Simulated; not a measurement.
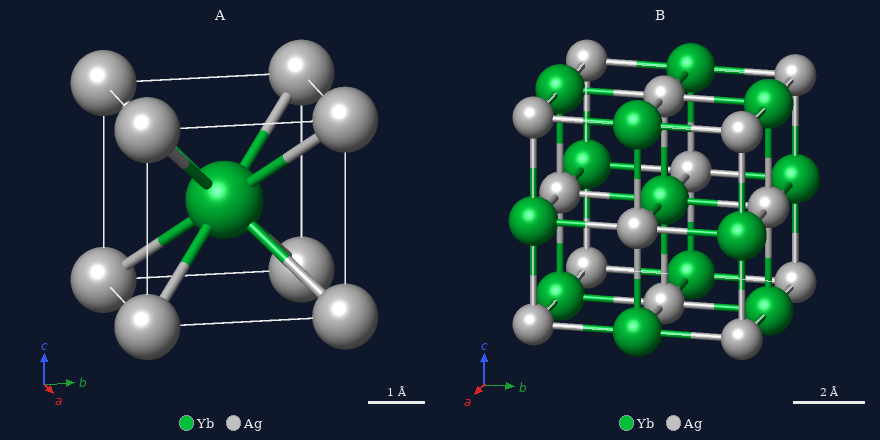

Two structures of YbAg, each relaxed to rest (conventional cells in solid outline, small ones repeated, not to one scale). Method: DFT PBE, scalar-relativistic, plane waves, PAW, without spin polarisation (spin-restricted runs, not always the ground states).

> Describe A and B.

A: caesium chloride (CsCl, B2) type, Pm-3m. B: rock salt (NaCl type), Fm-3m.

> Which structure wins energetically, and by what margin?

A is lower, by 198 meV/atom at this level of theory (energies at zero smearing). Volumes: A 24.6, B 28.6 Å³/atom.

One or both may be structure types tried for this composition rather than known phases.

Of two timed runs behind this, the shorter needed 30 s of wall time and the longer 43 s, on one thread of Arm Neoverse V2 or Intel Xeon Platinum 8259CL (Skylake/Cascade Lake). Shared hosts; development build.
